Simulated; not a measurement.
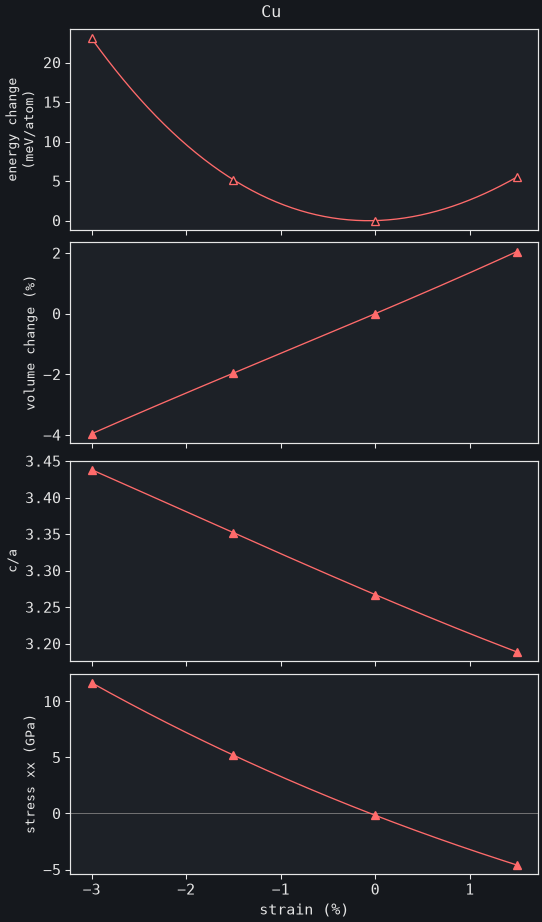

Figure. Energy change, volume change, c/a and stress xx against strain for Cu, space group P6_3/mmc (No. 194).

The stress yy equals the stress xx.

The energy rises on both sides of the starting structure, which is therefore a minimum along this path. The energy change is 23.05 meV/atom at strain −3.0 % and 5.51 meV/atom at 1.5 %; the lowest computed point is at strain 0.0 % (0.00 meV/atom). The volume change rises from −3.96 % at strain −3.0 % to 2.05 % at 1.5 %. The c/a falls from 3.4382 at strain −3.0 % to 3.1887 at 1.5 %. The stress xx falls from 11.67 GPa at strain −3.0 % to −4.60 GPa at 1.5 %, and changes sign near 0.0 %.

Computed with an electronic-structure code: energy, stress and cell of a relaxed crystal along a series of strains, atoms and what the cell freedom names relaxed within the symmetry; stress is positive in compression; plane waves with PAW datasets, Γ-centred k mesh; energies extrapolated to zero smearing. Level: r2SCAN, no spin polarisation.

wave cutoff 500 eV; k mesh 24×24×6; occupations Gaussian; smearing width 0.1 eV; strain kind biaxial in the ab plane; cell freedom length and tilt of c free.

Starting cell:
```
CELL_PARAMETERS angstrom
2.52934 0.00000 0.00000
-1.26467 2.19047 0.00000
0.00000 0.00000 8.26394
ATOMIC_POSITIONS crystal
Cu 0.00000 0.00000 0.00000
Cu 0.33333 0.66667 0.25000
Cu 0.00000 0.00000 0.50000
Cu 0.66667 0.33333 0.75000
```

Keep in mind: given cell holds a small stress on this mesh.

Input of one of the runs behind the figure:
```
crystal:
  lattice:
    - [2.5293395101, 0.0, 0.0]
    - [-1.264669755, 2.1904722705, 0.0]
    - [0.0, 0.0, 8.2639398489]
  atoms:
    - { symbol: Cu, position: [0.0, 0.0, 0.0] }
    - { symbol: Cu, position: [0.3333333333, 0.6666666667, 0.25] }
    - { symbol: Cu, position: [0.0, 0.0, 0.5] }
    - { symbol: Cu, position: [0.6666666667, 0.3333333333, 0.75] }
basis:
  ecutwfc: 500
kpoints:
  mp_grid: { grid: [24, 24, 6] }
hamiltonian:
  xc: r2scan
scf:
  occupations: { method: gaussian, width: 0.1 }
output:
  forces: true
  stress: true
  eigenvalues: true
```

Command:
```bash
dft run input.yaml --threads 1 --pin off --max-ram 2560MiB --backend cpu --events-out ev --progress --plain --runs-dir out
```

Wall-clock times with 4 atoms in the input: r2SCAN single point, 94 s; r2SCAN cell relaxation (3 runs), 5.8 to 6.4 min each. They ran on one thread of AMD EPYC (Zen 3). This isn't a like-for-like benchmark. The hosts were shared with other jobs. The program was a development build.
